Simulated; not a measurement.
This input was run:

```yaml
crystal:
  lattice:
    - [3.74, 0.0, 0.0]
    - [0.0, 3.74, 0.0]
    - [0.0, 0.0, 3.74]
  atoms:
    - { symbol: Au, position: [0.0, 0.0, 0.0] }
    - { symbol: Cu, position: [0.5, 0.5, 0.0] }
    - { symbol: Cu, position: [0.5, 0.0, 0.5] }
    - { symbol: Cu, position: [0.0, 0.5, 0.5] }
hamiltonian:
  xc: revpbe
  pseudopotentials: { kind: paw }
kpoints:
  mp_grid: { grid: [7, 7, 7] }
  band_path:
    path:
      - [[0.0, 0.0, 0.0], [0.0, 0.5, 0.0], [0.5, 0.5, 0.0], [0.0, 0.0, 0.0], [0.5, 0.5, 0.5], [0.0, 0.5, 0.0]]
      - [[0.5, 0.5, 0.0], [0.5, 0.5, 0.5]]
    npoints: 14
scf:
  occupations: { method: fermi_dirac, width: 0.05 }
  n_extra_bands: 10
output:
  forces: true
  stress: true
  eigenvalues: true
  fatbands: true
```

System: AuCu3, space group Pm-3m (No. 221), 4 atoms in the cell.

Method: revPBE, built-in PAW, no spin polarisation, no spin-orbit coupling, 7×7×7 k mesh, 420 eV cutoff, Fermi-Dirac smearing of 0.05 eV.

Predict the main features of the band structure. The path is Γ–X–M–Γ–R–X|M–R.

A metal: 3 bands cross the Fermi level along this path. Bands cross the Fermi level on every line of the path. At R the nearest levels lie 1.04 eV below and 2.58 eV above the Fermi level.

Spin-orbit coupling is left out, which matters for Au. The PAW data sets were made with another functional. The cell is at 8 GPa in this functional.

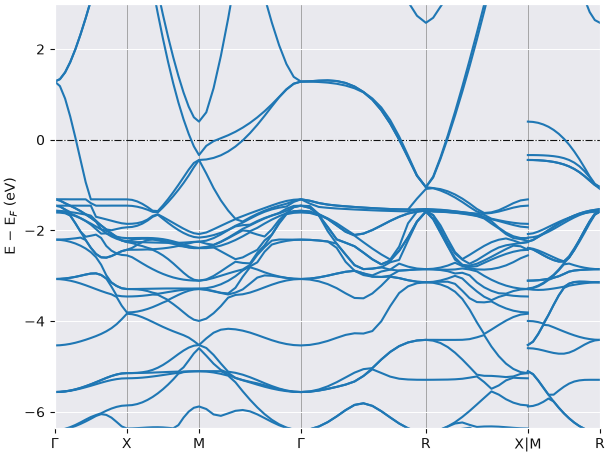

Band structure. Energies are counted from the Fermi level.

A run of the revPBE band structure behind this (4 atoms in its input) needed 6.7 s (wall time) on 2 threads of Arm Neoverse V2, with a peak memory of 0.37 GiB. Launch command: `dft run input.yaml --threads 2 --pin off --max-ram 5632MiB --backend cpu --events-out ev --progress --plain --runs-dir out`. The host was shared with other jobs. The program was a development build.
